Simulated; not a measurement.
# Run report: Ba₃Ti₃HO₇, geometry relaxation (part 4 of 4)

Ba₃Ti₃HO₇ (slab, 14 atoms in the cell); DFT PBEsol, scalar-relativistic, plane waves, PAW, spin-polarised; cutoff 420 eV, 7×5×1 k-mesh, Gaussian smearing of 0.05 eV, collinear spins. The structure derives from an entry of the Crystallography Open Database. The input holds or restrains some coordinates. It belongs to a series of runs on one base structure; here: H put at a hollow Ti-Ba-Ba site.

Geometry of the input (Å; fractional positions):
```
3.9699  0.0000  0.0000
0.0000  5.6142  0.0000
0.0000  0.0000  24.6142
Ba 0.5000  0.0000  0.3453
Ti 0.0000  0.5000  0.3453
O  0.5000  0.5000  0.3453
O  0.0000  0.2500  0.4024
O  0.0000  0.7500  0.4024
Ba 0.5000  0.5000  0.4561
Ti 0.0000  0.0000  0.4582
O  0.5000  0.0000  0.4604
O  0.0000  0.7505  0.5223
O  0.0000  0.2495  0.5223
Ba 0.5000  0.0000  0.5674
Ti 0.0000  0.5000  0.5702
O  0.5000  0.5000  0.5869
H  0.0000  0.8333  0.6129
```

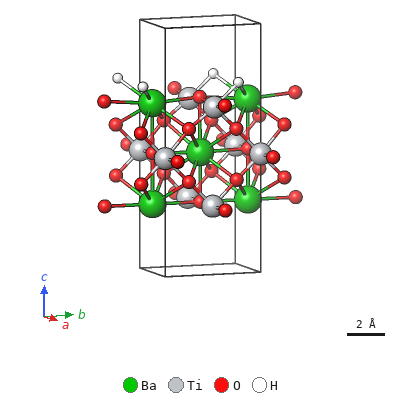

Fig. 1: The geometry at step 4 of the log (ball-and-stick view of the cell of the calculation, with the vacuum cut short, seen slightly off an axis; bonded neighbours outside the cell are drawn too).

**Output, continued**
```
relax step   7: F+E_penalty+E_count = -28968.73647273 eV  Δ(F+E_penalty+E_count) = -2.280e-4 eV  max|allowed force component| = 1.917e-2 eV/Å  Δτ_max = 0.0097 Å  (12 SCF iters, accepted)
WARN: The output density's exchange-correlation potential varies sharply where the density is thin. Do not read a vacuum level from v_tot or v_xc, or from such a field of the output density. On a cell that repeats whose density bears no net charge and no dipole along the vacuum's axis use v_es (v_loc + v_h of the components); under efield.dipole_correction with no amplitude use v_es + v_field, which holds any external_charges[].barrier, or the levels of the report's work_function block, which leave it out; under a non-zero efield.amplitude the vacuum is tilted and has no level; on a cell that repeats and bears such a dipole with no correction it is tilted too, and efield.dipole_correction with no amplitude gives each side of its ramp a level where efield: is served; in a cell that repeats whose density bears a net charge (total_charge, or a fill off its count) it is curved and has none; of a slab under crystal.periodic whose density bears no net charge use v_es, which has a level on each side, short of where the two are joined; of another it falls or rises all the way out and has none; of a slab beside external_charges read slab_vacuum_level instead, which it has where they leave it neutral. The grid or the basis barely resolves most such structure, and the values can differ between equally converged runs; as a rule a tighter scf.convergence.dr2_threshold does not remove it. Where the density itself ripples (under the LDA too) a higher basis.ecutwfc lessens it. The files hold the spikes' plane waves up to the density's cutoff. Files: v_tot_of_output_density and the like, and their columns of v_z.tsv (output.write_potential); v_xc_of_output_density and the like, and their columns of v_comp_z.tsv (output.write_potential_components). Measured: with its Gaussian average of σ = 0.25 Å subtracted twice, the exchange-correlation potential is over 0.1 eV at 1340 of the grid points where the equally averaged density (valence and model cores) is under 1e-3 e/Å³, and 0.457 eV at the most among them, at an averaged density of 6.2e-8 e/Å³. The input density's (outcome.potential() and, of a run that writes arrays, v_tot and v_xc) is over 0.1 eV, so measured, at 218 points of its own thin density, 0.309 eV at the most. See output.write_potential in the manual, Limitations
SCF converged after 12 iterations
Magnetization: 2.2500 μB (55.6250 up, 53.3750 down)
Absolute magnetization: 2.4583 μB (∫|ρ↑−ρ↓|, with the PAW one-centre terms)
Spin contamination: 0.0648 ħ² per cell (⟨S²⟩ above its minimum at these occupations)
Per-site moments (μB) at R_I (Å): [(0.07598892502560968, 1.1579376472315184), (0.6301659505452791, 0.8187855623784559), (-0.03771922171480193, 0.81878556271875), (-0.015425083255602616, 0.806920317578832), (-0.015896760123708203, 0.8146731922704594), (0.0052569691938959065, 1.1350095629134809), (0.24279145495378265, 0.806920317578832), (-0.008122318386033322, 0.8191641813702231), (-0.007219426338068673, 0.7401651025321717), (-0.005917066262484785, 0.79258860440442), (0.002012691027288299, 1.105714365901516), (0.04084888049511936, 0.7401651025321717), (-6.768949892897445e-5, 0.829313855979047), (-0.00026278112490814824, 0.7907438575326285)]
Free energy (F): -28968.736473 eV
Harris-Foulkes:  -28968.736473 eV  (|F-HF|=2.51e-9)
Internal energy: -28968.726606 eV  (E = F + TS)
E sigma→0 (E₀):  -28968.731539 eV
Entropy (-TS):   -0.009867 eV (-0.705 meV/atom)
Fermi energy:    2.529443 eV
Dipole field:    D = 0.020360 V/Å  (p = 0.061727 e·Å, saw-weighted, corrected)
Work function:   Φ+ = 2.7504 eV   Φ− = 3.2516 eV
Levels:          The Fermi level and band energies are counted from a zero that moves with the ramp; work functions are not
--- Per-component energies (eV) ---
  E_band       = -1587.539521
  E_kinetic    = 2567.787274
  E_local      = -100444.998327  (includes V_loc(G=0)·N_el)
  E_nonlocal   = 536.194236
  E_hartree    = 49033.045714
  E_xc         = -1316.898032
  E_vxc        = -1447.199338  (∫ρ·V_xc dr)
  E_paw        = -19551.805180  (= ΣΔE_a)
  E_vpaw       = -866.432475  (= ΣTr[D̂ρ^β])
  E_aug_tail   = 0.016234  (compensation charges beyond the density's cutoff)
  E_efield     = 0.000628  (sawtooth field / dipole correction)
  E_vefield    = 1.003098  (∫n·V_field dr)
  E_ewald      = 40206.811380
  E_core_change = 1.119468  (= ΣΔE_core)
  E_smearing   = -0.009867  (= −TS)
  E_closure    = -0.000000  (closes the sum)
  Σ components = -28968.736473   (vs F -28968.736473, Δ=0.00e0)
--- Forces (eV/Å), atoms counted from 1 ---
  atom   1  Ba     0.00000000    -0.04841708     0.47320212
  atom   2  Ti     0.00000000     0.13545387     2.27707463
  atom   3  O      0.00000000    -0.02558332    -1.16315334
  atom   4  O      0.00000000    -0.10140387    -0.68397396
  atom   5  O      0.00000000     0.03810133    -0.91089817
  atom   6  Ba     0.00000000    -0.00568430     0.00314744
  atom   7  Ti     0.00000000     0.01177085     0.00707328
  atom   8  O      0.00000000    -0.00473765    -0.00146327
  atom   9  O      0.00000000     0.00967486    -0.00009602
  atom  10  O      0.00000000     0.00759479     0.01916607
  atom  11  Ba     0.00000000    -0.00150496    -0.00723966
  atom  12  Ti     0.00000000    -0.01670748    -0.01747659
  atom  13  O      0.00000000     0.00151769     0.00683016
  atom  14  H      0.00000000    -0.00005530    -0.00219944
  max |Σ_I F_I| component: 1.94e-5 eV/Å
--- Band table (eV; the first three rows and the last of 24) ---
  k-point 0 ↑: bands = ["-55.7966", "-55.6104", "-55.5796", "-32.4960", "-32.1477", "-32.0895", "-32.0697", "-32.0581", "-32.0299", "-31.9971", "-31.9921", "-31.9811", "-25.6992", "-25.5241", "-25.0080", "-17.3121", "-16.9903", "-16.7349", "-16.6321", "-16.5608", "-16.3900", "-16.3722", "-11.0153", "-10.9403", "-10.8573", "-10.7356", "-10.6525", "-10.5854", "-10.3308", "-10.2137", "-10.0952", "-4.3415", "-4.2807", "-3.7951", "-3.3876", "-3.3141", "-3.0477", "-2.9636", "-2.8836", "-2.6907", "-2.4761", "-2.1516", "-2.0159", "-1.7708", "-1.6883", "-1.6231", "-1.5391", "-1.4568", "-1.3882", "-1.1969", "-1.0360", "-0.8993", "-0.2138", "1.8362", "1.8722", "1.9691", "2.1716", "2.6313", "2.8859", "2.9389", "3.0802", "3.4751", "3.5000", "3.7098", "3.8986", "4.1158", "4.3876", "4.5729", "4.6789"]
  k-point 1 ↑: bands = ["-55.7966", "-55.6104", "-55.5796", "-32.4963", "-32.1477", "-32.0901", "-32.0706", "-32.0586", "-32.0293", "-31.9970", "-31.9923", "-31.9806", "-25.6940", "-25.5185", "-25.0068", "-17.3559", "-17.0499", "-16.8566", "-16.6360", "-16.4647", "-16.3775", "-16.3613", "-10.9254", "-10.8952", "-10.7759", "-10.7308", "-10.6186", "-10.5830", "-10.2128", "-10.1943", "-10.1131", "-4.3203", "-4.1439", "-3.7673", "-3.3883", "-3.2965", "-3.1209", "-2.8929", "-2.8699", "-2.6937", "-2.5169", "-2.2096", "-2.0050", "-2.0026", "-1.8804", "-1.7705", "-1.7071", "-1.5947", "-1.4778", "-1.3645", "-1.1953", "-1.0537", "-0.1557", "1.9753", "1.9874", "2.0986", "2.1307", "2.6856", "2.8866", "2.9185", "3.0981", "3.4495", "3.5461", "3.6951", "3.8742", "4.3107", "4.3750", "4.6486", "4.8587"]
  k-point 2 ↑: bands = ["-55.7966", "-55.6104", "-55.5796", "-32.4967", "-32.1477", "-32.0912", "-32.0717", "-32.0600", "-32.0282", "-31.9966", "-31.9926", "-31.9799", "-25.6856", "-25.5094", "-25.0048", "-17.4279", "-17.1429", "-16.9632", "-16.6291", "-16.4315", "-16.3619", "-16.3189", "-10.9084", "-10.7234", "-10.7135", "-10.6993", "-10.5774", "-10.4735", "-10.1732", "-10.1433", "-10.0026", "-4.2799", "-3.9020", "-3.6532", "-3.4133", "-3.2669", "-3.1848", "-2.9040", "-2.7716", "-2.7099", "-2.6020", "-2.5665", "-2.2870", "-2.2108", "-2.1693", "-2.0112", "-1.9818", "-1.7568", "-1.5893", "-1.4210", "-1.4022", "-1.1152", "-0.1248", "2.0384", "2.1647", "2.2195", "2.4661", "2.5727", "2.9097", "2.9492", "3.1145", "3.4103", "3.4954", "3.6701", "3.7418", "4.4138", "4.5616", "4.7730", "4.9833"]
  k-point 11 ↓: bands = ["-55.7351", "-55.2565", "-54.7834", "-32.4096", "-32.1516", "-32.0419", "-31.7619", "-31.6975", "-31.6646", "-31.3653", "-31.1833", "-31.1397", "-25.5474", "-25.4311", "-24.9142", "-17.2901", "-16.8379", "-16.6983", "-16.5501", "-16.2301", "-16.2039", "-16.1532", "-11.0947", "-11.0556", "-10.9389", "-10.7405", "-10.6905", "-10.6093", "-10.4043", "-10.2823", "-10.0789", "-4.4302", "-4.1514", "-4.0940", "-4.0205", "-3.8269", "-3.7401", "-3.6245", "-3.3599", "-3.2612", "-3.1208", "-2.8165", "-2.7239", "-2.6780", "-2.6228", "-2.4972", "-2.1248", "-1.5729", "-1.4204", "-1.1284", "-0.8530", "-0.7340", "-0.6502", "3.0265", "3.3676", "3.5138", "3.6528", "3.8062", "3.8964", "3.9837", "4.1384", "4.3343", "4.3676", "4.6382", "4.7470", "5.1976", "5.6614", "5.9768", "6.1500"]
--- Relaxed structure (7 steps of the walk, 6 accepted, 0 SCFs on fresh bases) ---
  F+E_penalty+E_count = -28968.73647273 eV   max|allowed force component| = 1.917e-2 eV/Å
  atoms:
    - { symbol: Ba, position: [0.5, 0.0, 0.3453285138] }
    - { symbol: Ti, position: [0.0, 0.5, 0.3453285138] }
    - { symbol: O, position: [0.5, 0.5, 0.3453285138] }
    - { symbol: O, position: [0.0, 0.25, 0.4023508149] }
    - { symbol: O, position: [0.0, 0.75, 0.4023508149] }
    - { symbol: Ba, position: [0.5, 0.49675278328702716, 0.4571124887660156] }
    - { symbol: Ti, position: [0.0, 0.0023440907571108025, 0.45825360468493254] }
    - { symbol: O, position: [0.5, -0.0016567588631238221, 0.4605302007078305] }
    - { symbol: O, position: [0.0, 0.7434735472717267, 0.517649829582443] }
    - { symbol: O, position: [0.0, 0.24123923514136297, 0.5222187995077419] }
    - { symbol: Ba, position: [0.5, -0.004931623913576687, 0.5725841912619506] }
    - { symbol: Ti, position: [0.0, 0.5158192798094089, 0.5688154949880982] }
    - { symbol: O, position: [0.5, 0.4902257630417369, 0.5804015413417718] }
    - { symbol: H, position: [0.0, 0.7617798319907363, 0.6228336648718747] }
--- Löwdin populations: 14 sites ---
  site symbol       q [e]    m [muB]
     0     Ba      8.3962     0.2545
     1     Ti     11.1573     1.2574
     2      O      6.9045    -0.0442
     3      O      6.8800    -0.0050
     4      O      6.8838    -0.0060
     5     Ba      8.2400     0.0158
     6     Ti     10.9831     0.3952
     7      O      6.9030    -0.0089
     8      O      6.7801    -0.0079
     9      O      6.9030    -0.0069
    10     Ba      8.2349     0.0030
    11     Ti     10.9848     0.0770
    12      O      6.8860     0.0000
    13      H      1.4836    -0.0006
  spilling = 0.012660 (of n_electrons = 109.000000)
```

**File populations.tsv**
```
# site	symbol	l	j	q_up	q_dn
# orbitals = lowdin
# n_electrons = 109.000000
# spilling = 0.012660
0	Ba	0_5S	-	0.973126	0.971315
0	Ba	0_6S	-	0.373543	0.130339
0	Ba	1_5P	-	2.978648	2.969192
1	Ti	0_3S	-	0.969677	0.968491
1	Ti	0_4S	-	0.384270	0.196837
1	Ti	1_3P	-	2.993996	2.992690
1	Ti	2_3D	-	1.859417	0.791922
2	O	0_2S	-	0.902232	0.900462
2	O	1_2P	-	2.527883	2.573889
3	O	0_2S	-	0.905504	0.893570
3	O	1_2P	-	2.532011	2.548922
4	O	0_2S	-	0.906597	0.895471
4	O	1_2P	-	2.532324	2.549408
5	Ba	0_5S	-	0.964938	0.960037
5	Ba	0_6S	-	0.191415	0.183033
5	Ba	1_5P	-	2.971546	2.969015
6	Ti	0_3S	-	0.957768	0.956341
6	Ti	0_4S	-	0.255265	0.248893
6	Ti	1_3P	-	2.993717	2.993552
6	Ti	2_3D	-	1.482373	1.095181
7	O	0_2S	-	0.896072	0.896285
7	O	1_2P	-	2.550957	2.559639
8	O	0_2S	-	0.889835	0.888964
8	O	1_2P	-	2.496252	2.505018
9	O	0_2S	-	0.899559	0.899556
9	O	1_2P	-	2.548503	2.555374
10	Ba	0_5S	-	0.972332	0.972131
10	Ba	0_6S	-	0.169793	0.167180
10	Ba	1_5P	-	2.976841	2.976643
11	Ti	0_3S	-	0.961739	0.961603
11	Ti	0_4S	-	0.250821	0.247278
11	Ti	1_3P	-	2.991660	2.991638
11	Ti	2_3D	-	1.326694	1.253401
12	O	0_2S	-	0.901552	0.901487
12	O	1_2P	-	2.541453	2.541477
13	H	0_1S	-	0.741498	0.742066
```

**Trajectory as extended XYZ (Å, eV, eV/Å), 7 frames, from step=1 to step=7**
```
14
Lattice="3.9699 0.0000 0.0000 0.0000 5.6142 0.0000 0.0000 0.0000 24.6142" Properties=species:S:1:pos:R:3:forces:R:3 step=1 energy=-28968.19229
Ba    1.9849    0.0000    8.5000    0.0000  -0.0025   0.3808
Ti    0.0000    2.8071    8.5000    0.0000   0.0385   2.1307
O     1.9849    2.8071    8.5000    0.0000  -0.0028  -1.1348
O     0.0000    1.4036    9.9036    0.0000  -0.1432  -0.6008
O     0.0000    4.2107    9.9036    0.0000   0.0909  -0.6856
Ba    1.9849    2.8071   11.2273    0.0000   0.0232   0.1614
Ti    0.0000    0.0000   11.2781    0.0000  -0.0713  -0.0454
O     1.9849    0.0000   11.3328    0.0000  -0.0024  -0.2138
O     0.0000    4.2138   12.8552    0.0000  -0.8388  -1.2399
O     0.0000    1.4005   12.8552    0.0000  -0.0147  -0.5014
Ba    1.9849    0.0000   13.9662    0.0000  -0.4503   1.0955
Ti    0.0000    2.8071   14.0357    0.0000   2.6775   0.6808
O     1.9849    2.8071   14.4472    0.0000  -0.6522  -0.6113
H     0.0000    4.6785   15.0872    0.0000  -0.6518   0.5835
14
Lattice="3.9699 0.0000 0.0000 0.0000 5.6142 0.0000 0.0000 0.0000 24.6142" Properties=species:S:1:pos:R:3:forces:R:3 step=2 energy=-28968.59545
Ba    1.9849    0.0000    8.5000    0.0000  -0.0142   0.4514
Ti    0.0000    2.8071    8.5000    0.0000   0.0884   2.2579
O     1.9849    2.8071    8.5000    0.0000  -0.0135  -1.1651
O     0.0000    1.4036    9.9036    0.0000  -0.0151  -0.8308
O     0.0000    4.2107    9.9036    0.0000   0.1388  -0.9370
Ba    1.9849    2.8106   11.2517    0.0000  -0.1203   0.0667
Ti    0.0000    0.0172   11.2631    0.0000   0.0785   0.2629
O     1.9849    0.0085   11.3226    0.0000   0.0009   0.0745
O     0.0000    4.1785   12.7151    0.0000   0.0102   0.3521
O     0.0000    1.4540   12.8530    0.0000  -0.6232  -0.1426
Ba    1.9849   -0.0926   14.1398    0.0000   0.6804  -0.3825
Ti    0.0000    2.9064   14.0193    0.0000   0.1534  -0.1565
O     1.9849    2.7655   14.3711    0.0000   0.1437  -0.0300
H     0.0000    4.5394   15.2264    0.0000  -0.5072   0.1782
14
Lattice="3.9699 0.0000 0.0000 0.0000 5.6142 0.0000 0.0000 0.0000 24.6142" Properties=species:S:1:pos:R:3:forces:R:3 step=3 energy=-28968.69359
Ba    1.9849    0.0000    8.5000    0.0000  -0.0252   0.4480
Ti    0.0000    2.8071    8.5000    0.0000   0.1021   2.2763
O     1.9849    2.8071    8.5000    0.0000  -0.0178  -1.1535
O     0.0000    1.4036    9.9036    0.0000  -0.0185  -0.7942
O     0.0000    4.2107    9.9036    0.0000   0.1092  -0.8994
Ba    1.9849    2.8016   11.2589    0.0000   0.0009  -0.0630
Ti    0.0000    0.0164   11.2658    0.0000   0.0054   0.0890
O     1.9849    0.0066   11.3242    0.0000   0.0196   0.0846
O     0.0000    4.1896   12.7272    0.0000  -0.0217   0.2841
O     0.0000    1.4389   12.8463    0.0000  -0.6543  -0.1799
Ba    1.9849   -0.0174   14.0984    0.0000  -0.0154   0.0137
Ti    0.0000    2.9012   14.0083    0.0000   0.7375   0.2430
O     1.9849    2.7923   14.3601    0.0000  -0.1500  -0.2718
H     0.0000    4.3664   15.3234    0.0000  -0.0712  -0.0771
14
Lattice="3.9699 0.0000 0.0000 0.0000 5.6142 0.0000 0.0000 0.0000 24.6142" Properties=species:S:1:pos:R:3:forces:R:3 step=4 energy=-28968.71993
Ba    1.9849    0.0000    8.5000    0.0000  -0.0295   0.4585
Ti    0.0000    2.8071    8.5000    0.0000   0.0977   2.2751
O     1.9849    2.8071    8.5000    0.0000  -0.0180  -1.1539
O     0.0000    1.4036    9.9036    0.0000  -0.0530  -0.7524
O     0.0000    4.2107    9.9036    0.0000   0.0842  -0.8894
Ba    1.9849    2.7967   11.2582    0.0000  -0.0160  -0.0599
Ti    0.0000    0.0117   11.2707    0.0000   0.0696   0.0891
O     1.9849    0.0030   11.3337    0.0000  -0.0133   0.0266
O     0.0000    4.1914   12.7363    0.0000  -0.0681   0.1535
O     0.0000    1.4054   12.8477    0.0000  -0.3852  -0.0948
Ba    1.9849   -0.0207   14.1073    0.0000  -0.0263  -0.0499
Ti    0.0000    2.8977   13.9999    0.0000   0.4518   0.1554
O     1.9849    2.7788   14.3308    0.0000  -0.1120  -0.1832
H     0.0000    4.3122   15.3131    0.0000   0.0180   0.0259
14
Lattice="3.9699 0.0000 0.0000 0.0000 5.6142 0.0000 0.0000 0.0000 24.6142" Properties=species:S:1:pos:R:3:forces:R:3 step=5 energy=-28968.69871 accepted=F
Ba    1.9849    0.0000    8.5000    0.0000  -0.0601   0.5018
Ti    0.0000    2.8071    8.5000    0.0000   0.1670   2.3019
O     1.9849    2.8071    8.5000    0.0000  -0.0280  -1.1705
O     0.0000    1.4036    9.9036    0.0000  -0.1558  -0.6609
O     0.0000    4.2107    9.9036    0.0000  -0.0425  -0.9743
Ba    1.9849    2.7912   11.2546    0.0000  -0.0813   0.0331
Ti    0.0000    0.0163   11.2848    0.0000   0.0166  -0.0414
O     1.9849   -0.0259   11.3306    0.0000  -0.0097  -0.0046
O     0.0000    4.1461   12.7495    0.0000   0.2731  -0.1953
O     0.0000    1.3081   12.8293    0.0000   0.5215   0.4293
Ba    1.9849   -0.0299   14.0982    0.0000   0.0760  -0.0821
Ti    0.0000    2.9054   14.0180    0.0000  -0.5665  -0.1427
O     1.9849    2.7362   14.2631    0.0000   0.0693   0.1902
H     0.0000    4.3071   15.3742    0.0000  -0.1787  -0.1856
14
Lattice="3.9699 0.0000 0.0000 0.0000 5.6142 0.0000 0.0000 0.0000 24.6142" Properties=species:S:1:pos:R:3:forces:R:3 step=6 energy=-28968.73625
Ba    1.9849    0.0000    8.5000    0.0000  -0.0470   0.4744
Ti    0.0000    2.8071    8.5000    0.0000   0.1413   2.2822
O     1.9849    2.8071    8.5000    0.0000  -0.0263  -1.1611
O     0.0000    1.4036    9.9036    0.0000  -0.0903  -0.6804
O     0.0000    4.2107    9.9036    0.0000   0.0481  -0.9007
Ba    1.9849    2.7920   11.2529    0.0000  -0.0075  -0.0097
Ti    0.0000    0.0162   11.2803    0.0000  -0.0168  -0.0056
O     1.9849   -0.0079   11.3350    0.0000   0.0065   0.0049
O     0.0000    4.1777   12.7423    0.0000  -0.0314   0.0104
O     0.0000    1.3570   12.8581    0.0000  -0.0041  -0.0229
Ba    1.9849   -0.0260   14.0904    0.0000  -0.0021   0.0208
Ti    0.0000    2.8975   14.0027    0.0000   0.0294  -0.0130
O     1.9849    2.7553   14.2929    0.0000  -0.0072  -0.0212
H     0.0000    4.2824   15.3227    0.0000   0.0075   0.0219
14
Lattice="3.9699 0.0000 0.0000 0.0000 5.6142 0.0000 0.0000 0.0000 24.6142" Properties=species:S:1:pos:R:3:forces:R:3 step=7 energy=-28968.73647
Ba    1.9849    0.0000    8.5000    0.0000  -0.0484   0.4732
Ti    0.0000    2.8071    8.5000    0.0000   0.1355   2.2771
O     1.9849    2.8071    8.5000    0.0000  -0.0256  -1.1632
O     0.0000    1.4036    9.9036    0.0000  -0.1014  -0.6840
O     0.0000    4.2107    9.9036    0.0000   0.0381  -0.9109
Ba    1.9849    2.7889   11.2515    0.0000  -0.0057   0.0031
Ti    0.0000    0.0132   11.2796    0.0000   0.0118   0.0071
O     1.9849   -0.0093   11.3356    0.0000  -0.0047  -0.0015
O     0.0000    4.1740   12.7416    0.0000   0.0097  -0.0001
O     0.0000    1.3544   12.8540    0.0000   0.0076   0.0192
Ba    1.9849   -0.0277   14.0937    0.0000  -0.0015  -0.0072
Ti    0.0000    2.8959   14.0010    0.0000  -0.0167  -0.0175
O     1.9849    2.7522   14.2861    0.0000   0.0015   0.0068
H     0.0000    4.2768   15.3306    0.0000  -0.0001  -0.0022
```

**Summary**

- outcome: converged under the restraints of the input
- electrons treated: 109
- free energy: −28968.7365 eV
- work function, top face: 2.75 eV
- work function, bottom face: 3.25 eV
- Fermi energy: 2.529 eV
- gap on the k-point mesh: none (metallic)
- net moment of the cell: 2.25 μB
- integrated absolute moment: 2.46 μB
- final volume: 548.60 Å³
- work function (upper face): 2.75 eV
- largest force (length of the vector) at the end, held atoms and coordinates included: 2.281 eV/Å
- hardware: 2 threads of Intel Xeon (Granite Rapids), 32 GiB of memory available, shared host
- wall time: 9.7 min (CPU time 19 min)
- peak memory: 2.1 GiB

**Notes**

The electronic state found may not be the lowest one. Notes on the run: the exchange-correlation potential is rough where the density is thin.
